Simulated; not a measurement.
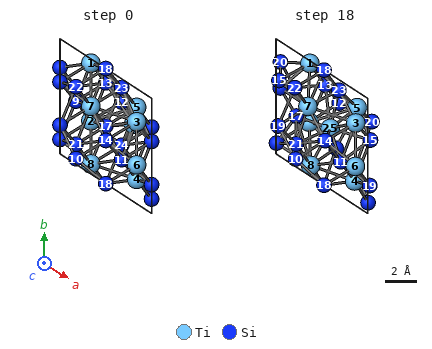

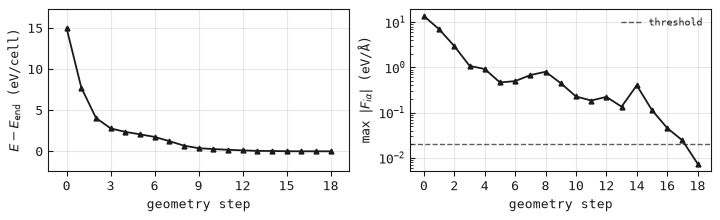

First and last geometry of a relaxation of a defect cell of composition Ti9Si16, with the history of the run. Style: ball-and-stick. Shown: the cell of the calculation (origin shifted), along the c axis.

Case: Ti interstitial, charge +0, atoms relaxed.

The calculation used DFT PBE, scalar-relativistic, plane waves, PAW. Settings: plane-wave cutoff 420 eV; k-point mesh 4 × 4 × 4; occupations gaussian; smearing width 0.1 eV; mesh shifted by (0.5, 0.5, 0.5); no spin polarisation; atoms relaxed in a fixed cell; force threshold 0.02 eV/Å; at most 60 steps.

Q: Did the run converge, and what did it change?

A: It converged. The energy falls by 14.960 eV per cell of the calculation in 18 geometry steps. Largest force component: 14 eV/Å at the start, 0.0074 eV/Å at the end. The atom that moves furthest is a Si atom (1.80 Å roughly along [−2 0 −1]). By element the largest moves are Si 1.80 Å, Ti 1.29 Å. The cell stays as it was. Among the contacts that change: Si–Ti 4.487 → 2.588 Å, Si–Ti 2.557 → 4.322 Å, Si–Si 2.534 → 4.285 Å, Si–Ti 4.207 → 2.730 Å. New near contacts form, among them: Si–Ti (4.21 → 2.73 Å), Si–Ti (4.49 → 2.59 Å), Ti–Ti (3.57 → 2.70 Å), Ti–Ti (3.85 → 2.79 Å). Near contacts open, among them: Si–Ti (2.56 → 4.32 Å), Si–Ti (2.60 → 4.03 Å). Bond angles that change, for instance: Si–Si–Ti 141.2° → 75.3°, Ti–Si–Si 65.6° → 125.5°, Ti–Si–Si 123.6° → 63.8°.

Limits of the set-up: the periodic images lie only 7.7 Å apart, so the values are limited by the cell's size.

Time and hardware: the PBE relaxation behind this (25 atoms in its input) took 6.3 min of wall time on 4 threads of Intel Xeon 6975P-C (Granite Rapids), with a peak memory of 1.8 GiB. Command: `dft run input.yaml --threads 4 --pin off --max-ram 10240MiB --backend cpu --events-out ev --progress --plain --runs-dir out`. The host was shared, and the program was a development build.
